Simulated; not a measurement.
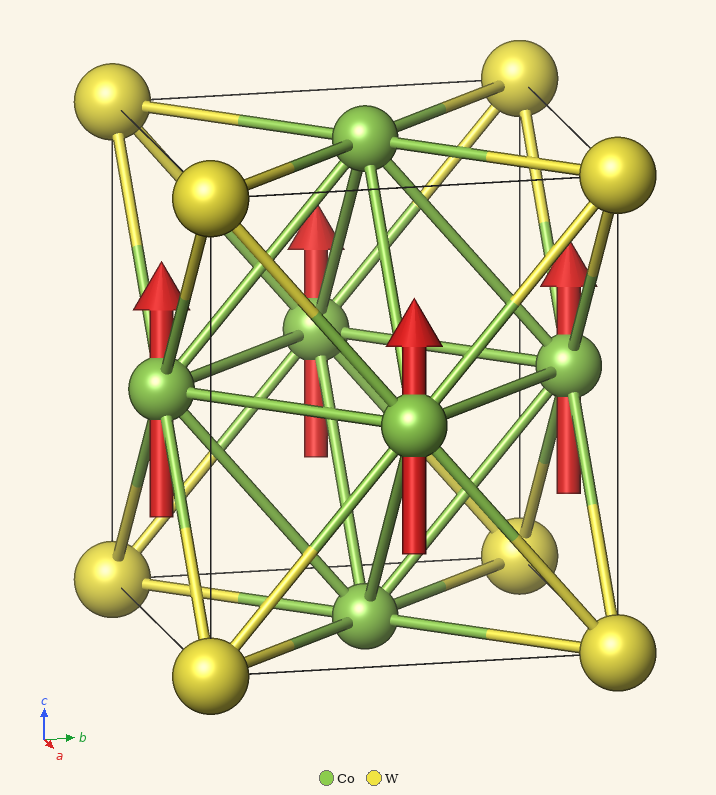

Crystal structure, ball-and-stick style, seen slightly off an axis. Lines trace the edges of the simulation cell. Arrows are the site magnetic moments above 0.25 μB; longer means larger, and red and blue are up and down (without spin-orbit coupling the axis itself is arbitrary).

This is the state reached for Co$_{3}$W. Method used: DFT PBEsol, scalar-relativistic, plane waves, PAW. It ran with plane-wave cutoff 420 eV, a 14×14×14 sampling of the Brillouin zone, Gaussian smearing of 0.15 eV, collinear spins.

Question: What order do the moments form, and how large are they?

Answer: Parallel main moments (within this cell). Site moments: 2 Co +0.3 μB. The net spin moment of the whole cell is 0.6 μB.

Source of the structure: a structure listed in the Materials Project. The cell was then strained or its atoms displaced on purpose. It was run through an electronic-structure code as a DFT input.

At this level of theory the run's own cell isn't at rest (compressed, at 39 GPa), so its distances can differ from those at equilibrium, the more so the softer the solid, and its magnetic state may change on relaxation.

The PBEsol single point behind this (4 atoms in its input) took 46 s of wall time on 2 threads of Arm Neoverse V2, with a peak memory of 0.94 GiB. The command was `dft run input.yaml --threads 2 --pin off --max-ram 5120MiB --backend cpu --events-out ev --progress --plain --runs-dir out`. The host was shared, so the time is rough. The program was a development build.
